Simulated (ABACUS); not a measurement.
## Run report: MgTe, geometry relaxation (part 1 of 2)

The run: geometry relaxation of MgTe (2 atoms in the cell). Method and program: Kohn-Sham DFT of a periodic cell, PBE with D2, PseudoDojo NC SR 0.4.1 PBE standard, no spin polarisation (ABACUS 3.10.1).

The structure derives from a Materials Project entry. It belongs to a series of runs on one base structure; here: dispersion = D2.

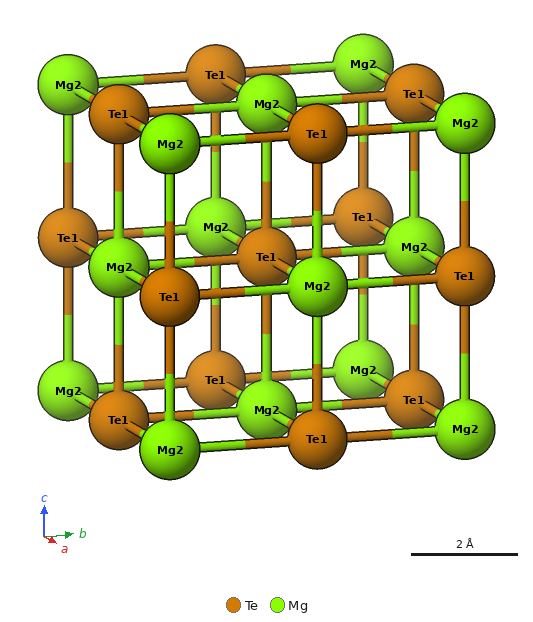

Fig. 1: The input geometry (ball-and-stick view of the cell 4 times as large as that of the calculation, set on its symmetry axes, seen slightly off an axis; atoms are numbered from 1 in the order of the input). Near neighbours in the crystal (not all of them lie inside the picture): Te has 6 Mg at 2.97 Å; Mg has 6 Te at 2.97 Å.

### Input
```
INPUT_PARAMETERS
suffix              MgTe
calculation         cell-relax
basis_type          pw
pseudo_dir          ./
symmetry            1
dft_functional      pbe
ecutwfc             84
pseudo_rcut         7
nspin               1
nbands              17
ks_solver           dav
smearing_method     fd
smearing_sigma      0.00367493
scf_thr             1e-08
scf_nmax            100
mixing_type         broyden
mixing_beta         0.7
cal_force           1
cal_stress          1
vdw_method          d2
vdw_s6              0.75
relax_nmax          60
force_thr_ev        0.01
relax_method        cg
out_stru            1
stress_thr          0.5
kpar                4
```

### File STRU
```
ATOMIC_SPECIES
Te 127.6000 Te.upf
Mg 24.3050 Mg.upf

LATTICE_CONSTANT
1.8897261246

LATTICE_VECTORS
0.0000000000 2.9723952200 2.9723952200
2.9723952200 0.0000000000 2.9723952200
2.9723952200 2.9723952200 0.0000000000

ATOMIC_POSITIONS
Cartesian

Te
0.0
1
2.9723952200 2.9723952200 2.9723952200 1 1 1

Mg
0.0
1
0.0000000000 0.0000000000 0.0000000000 1 1 1
```

### File KPT
```
K_POINTS
0
Gamma
6 6 6 0 0 0
```

Machine: 4 threads of Intel Xeon @ 2.60GHz (Ice Lake), 24 GiB of memory available, shared host.

Launched with:
```bash
OMP_NUM_THREADS=1 mpirun -np 4 abacus > log
```

### Log
```
ABACUS v3.10.1

               Atomic-orbital Based Ab-initio Computation at UStc

 ------------------------------------------------------------------------------------

 READING GENERAL INFORMATION
                           global_out_dir = OUT.MgTe/
                           global_in_card = INPUT
                               pseudo_dir = ./
                              orbital_dir =
                                    DSIZE = 4
                                    GSIZE = 1

 READING UNITCELL INFORMATION
                                    ntype = 2
                  lattice constant (Bohr) = 1.88973
              lattice constant (Angstrom) = 1

 READING ATOM TYPE 1
                               atom label = Te
                      L=0, number of zeta = 1
                      L=1, number of zeta = 1
                      L=2, number of zeta = 1
             number of atom for this type = 1

 READING ATOM TYPE 2
                               atom label = Mg
                      L=0, number of zeta = 1
                      L=1, number of zeta = 1
                      L=2, number of zeta = 1
             number of atom for this type = 1

                        TOTAL ATOM NUMBER = 2
CARTESIAN COORDINATES ( UNIT =       1.889726124600 Bohr ).
    atom                   x                   y                   z     mag                  vx                  vy                  vz
tauc_Te1            2.9723952200        2.9723952200        2.9723952200  0.0000        0.0000000000        0.0000000000        0.0000000000
tauc_Mg1            0.0000000000        0.0000000000        0.0000000000  0.0000        0.0000000000        0.0000000000        0.0000000000

                          Volume (Bohr^3) = 354.443
                             Volume (A^3) = 52.523

 Lattice vectors: (Cartesian coordinate: in unit of a_0)
                   +0             +2.9724             +2.9724
              +2.9724                  +0             +2.9724
              +2.9724             +2.9724                  +0
 Reciprocal vectors: (Cartesian coordinate: in unit of 2 pi/a_0)
            -0.168215           +0.168215           +0.168215
            +0.168215           -0.168215           +0.168215
            +0.168215           +0.168215           -0.168215
 The esolver type has been set to : ksdft_pw

                PAO radial cut off (Bohr) = 7

 Read in pseudopotential file is Te.upf
                     pseudopotential type = NC
          exchange-correlation functional = PBE
                 nonlocal core correction = 1
                        valence electrons = 16
                                     lmax = 2
                           number of zeta = 3
                     number of projectors = 6
                           L of projector = 0
                           L of projector = 0
                           L of projector = 1
                           L of projector = 1
                           L of projector = 2
                           L of projector = 2
                PAO radial cut off (Bohr) = 7

 Read in pseudopotential file is Mg.upf
                     pseudopotential type = NC
          exchange-correlation functional = PBE
                 nonlocal core correction = 0
                        valence electrons = 10
                                     lmax = 1
                           number of zeta = 3
                     number of projectors = 4
                           L of projector = 0
                           L of projector = 0
                           L of projector = 1
                           L of projector = 1
     initial pseudo atomic orbital number = 14

 SETUP THE ELECTRONS NUMBER
            electron number of element Te = 16
      total electron number of element Te = 16
            electron number of element Mg = 10
      total electron number of element Mg = 10
            AUTOSET number of electrons:  = 26
                           occupied bands = 13
                                   NBANDS = 17
                                   NLOCAL = 18

%%%%%%%%%%%%%%%%%%%%%%%%%%%%%%%%%%%%%%%%%%%%%%%%%%%%%%%%%%%%%%%%%%%%%%%%%%%%%%%%%%%%%%%%%%%%%%%%%%%%%%%%%%
 Warning: the number of valence electrons in pseudopotential > 6 for Te: [Kr] 4d10 5s2 5p4
 Warning: the number of valence electrons in pseudopotential > 2 for Mg: [Ne] 3s2
 Pseudopotentials with additional electrons can yield (more) accurate outcomes, but may be less efficient.
 If you're confident that your chosen pseudopotential is appropriate, you can safely ignore this warning.
%%%%%%%%%%%%%%%%%%%%%%%%%%%%%%%%%%%%%%%%%%%%%%%%%%%%%%%%%%%%%%%%%%%%%%%%%%%%%%%%%%%%%%%%%%%%%%%%%%%%%%%%%%

 SETUP THE PLANE WAVE BASIS
 energy cutoff for charge/potential (unit:Ry) = 336
            fft grid for charge/potential = [ 48, 48, 48 ]
                        fft grid division = [ 1, 1, 1 ]
        big fft grid for charge/potential = [ 48, 48, 48 ]
                                     nbxx = 110592
                                     nrxx = 110592

 SETUP PLANE WAVES FOR CHARGE/POTENTIAL
                    number of plane waves = 36685
                         number of sticks = 1459

 PARALLEL PW FOR CHARGE/POTENTIAL
     PROC   COLUMNS(POT)             PW
        1           1459          36685
 --------------- sum -------------------
        1           1459          36685
                            number of |g| = 360
                                  max |g| = 30.3334
                                  min |g| = 0

----------- Double Check Mixing Parameters Begin ------------
mixing_type: broyden
mixing_beta: 0.7
mixing_gg0: 1
mixing_gg0_min: 0.1
mixing_ndim: 8
----------- Double Check Mixing Parameters End ------------

 LATTICE VECTORS: (CARTESIAN COORDINATE: IN UNIT OF A0)
                   +0             +2.9724             +2.9724
              +2.9724                  +0             +2.9724
              +2.9724             +2.9724                  +0
                       right hand lattice = 1
                                   NORM_A = 4.2036
                                   NORM_B = 4.2036
                                   NORM_C = 4.2036
                           ALPHA (DEGREE) = 60
                           BETA  (DEGREE) = 60
                           GAMMA (DEGREE) = 60

 The lattice vectors have been changed (STRU_SIMPLE.cif)

(for optimal symmetric configuration:)
                             BRAVAIS TYPE = 3
                     BRAVAIS LATTICE NAME = 03. Cubic F (face-centered)
                                    ibrav = 3
                                    IBRAV = 3
                                  BRAVAIS = FACE CENTERED CUBIC
                       LATTICE CONSTANT A = 5.94479
Original cell was already a primitive cell.
                        ROTATION MATRICES = 48
              PURE POINT GROUP OPERATIONS = 48
                   SPACE GROUP OPERATIONS = 48
                              POINT GROUP = O_h
               POINT GROUP IN SPACE GROUP = O_h

 SETUP K-POINTS
                                    nspin = 1
                   Input type of k points = Monkhorst-Pack(Gamma)
                                   nkstot = 216
                       right hand lattice = 1
(for reciprocal lattice: )
                             BRAVAIS TYPE = 2
                     BRAVAIS LATTICE NAME = 02. Cubic I (body-centered)
                                    ibrav = 2
                       right hand lattice = 1
(for k-lattice: )
                             BRAVAIS TYPE = 2
                     BRAVAIS LATTICE NAME = 02. Cubic I (body-centered)
                                    ibrav = 2
                       right hand lattice = 1
                        ROTATION MATRICES = 48
                               nkstot_ibz = 16
K-POINTS REDUCTION ACCORDING TO SYMMETRY
     IBZ    DIRECT_X    DIRECT_Y    DIRECT_Z  WEIGHT  ibz2bz
       1  0.00000000  0.00000000  0.00000000  0.0046       0
       2  0.16666667  0.16666667  0.16666667  0.0370       1
       3  0.33333333  0.33333333  0.33333333  0.0370       2
       4  0.50000000  0.50000000  0.50000000  0.0185       3
       5  0.16666667  0.16666667  0.00000000  0.0278       7
       6  0.33333333  0.33333333  0.16666667  0.1111       8
       7  0.50000000  0.50000000  0.33333333  0.1111       9
       8  0.50000000  0.33333333  0.33333333  0.1111      10
       9  0.33333333  0.16666667  0.16666667  0.0556      11
      10  0.33333333  0.33333333  0.00000000  0.0278      14
      11  0.50000000  0.50000000  0.16666667  0.1111      15
      12 -0.33333333  0.33333333  0.33333333  0.0556      16
      13  0.50000000  0.50000000  0.00000000  0.0139      21
      14  0.50000000  0.33333333  0.16666667  0.1111      51
      15  0.50000000  0.33333333 -0.33333333  0.1111      52
      16  0.50000000  0.33333333 -0.16666667  0.0556      58

                               nkstot now = 16
[... K-POINTS DIRECT COORDINATES: 16 rows ...]

           k-point number in this process = 4
       minimum distributed K point number = 4
[... stars of the k points ...]

[... K-POINTS CARTESIAN COORDINATES: 4 rows ...]

[... K-POINTS DIRECT COORDINATES: 4 rows ...]

 SETUP PLANE WAVES FOR WAVE FUNCTIONS
     energy cutoff for wavefunc (unit:Ry) = 84
              fft grid for wave functions = [ 48, 48, 48 ]
                    number of plane waves = 5329
                         number of sticks = 409

 PARALLEL PW FOR WAVE FUNCTIONS
     PROC   COLUMNS(POT)             PW
        1            409           5329
 --------------- sum -------------------
        1            409           5329

 SETUP NONLOCAL PSEUDOPOTENTIALS IN PLANE WAVE BASIS
 Te non-local projectors:
 projector 1 L=0
 projector 2 L=0
 projector 3 L=1
 projector 4 L=1
 projector 5 L=2
 projector 6 L=2
 Mg non-local projectors:
 projector 1 L=0
 projector 2 L=0
 projector 3 L=1
 projector 4 L=1
      TOTAL NUMBER OF NONLOCAL PROJECTORS = 26

 Init Non-Local PseudoPotential table :
 Init Non-Local-Pseudopotential done.

                                     npwx = 4645

 Make real space PAO into reciprocal space.
       max mesh points in Pseudopotential = 701
     dq(describe PAO in reciprocal space) = 0.01
                                    max q = 1841

 number of pseudo atomic orbitals for Te is 3
WARNING: norm of atomic wavefunction # 2 of atomic type Te is 0.999976, renormalized
WARNING: norm of atomic wavefunction # 3 of atomic type Te is 0.998669, renormalized

 number of pseudo atomic orbitals for Mg is 3
WARNING: norm of atomic wavefunction # 3 of atomic type Mg is 0.994263, renormalized

 -------------------------------------------
 STEP OF RELAXATION : 1
 -------------------------------------------
                                 init_chg = atomic

 PW ALGORITHM --------------- ION=   1  ELEC=   1--------------------------------
 Notice: Threshold on eigenvalues was too large.
 hsover_error=0.26 > DRHO=0.0495859
 Origin diag ethr = 0.01
 New diag ethr = 0.000190715

 Density error is 0.0500794130309
                          Error Threshold = 0.000190715052076
----------------------------------------------------------
     Energy           Rydberg                 eV
----------------------------------------------------------
 E_KohnSham     -328.6648398389      -4471.7145540664
 E_Harris       -328.8475900033      -4474.2009976122
 E_Fermi        0.5876854439         7.9958706693
----------------------------------------------------------

 PW ALGORITHM --------------- ION=   1  ELEC=   2--------------------------------

 Density error is 0.00200542641102
                          Error Threshold = 0.000192613127042
----------------------------------------------------------
     Energy           Rydberg                 eV
----------------------------------------------------------
 E_KohnSham     -328.6714729409      -4471.8048020497
 E_Harris       -329.0500667873      -4476.9558355880
 E_Fermi        0.5963143719         8.1132732574
----------------------------------------------------------

 PW ALGORITHM --------------- ION=   1  ELEC=   3--------------------------------

 Density error is 0.000180065612985
                          Error Threshold = 7.71317850393e-06
----------------------------------------------------------
     Energy           Rydberg                 eV
----------------------------------------------------------
 E_KohnSham     -328.6716138946      -4471.8067198219
 E_Harris       -328.7137041291      -4472.3793868414
 E_Fermi        0.5947255069         8.0916556395
----------------------------------------------------------

 PW ALGORITHM --------------- ION=   1  ELEC=   4--------------------------------

 Density error is 3.81177926981e-06
                          Error Threshold = 6.92560049941e-07
----------------------------------------------------------
     Energy           Rydberg                 eV
```
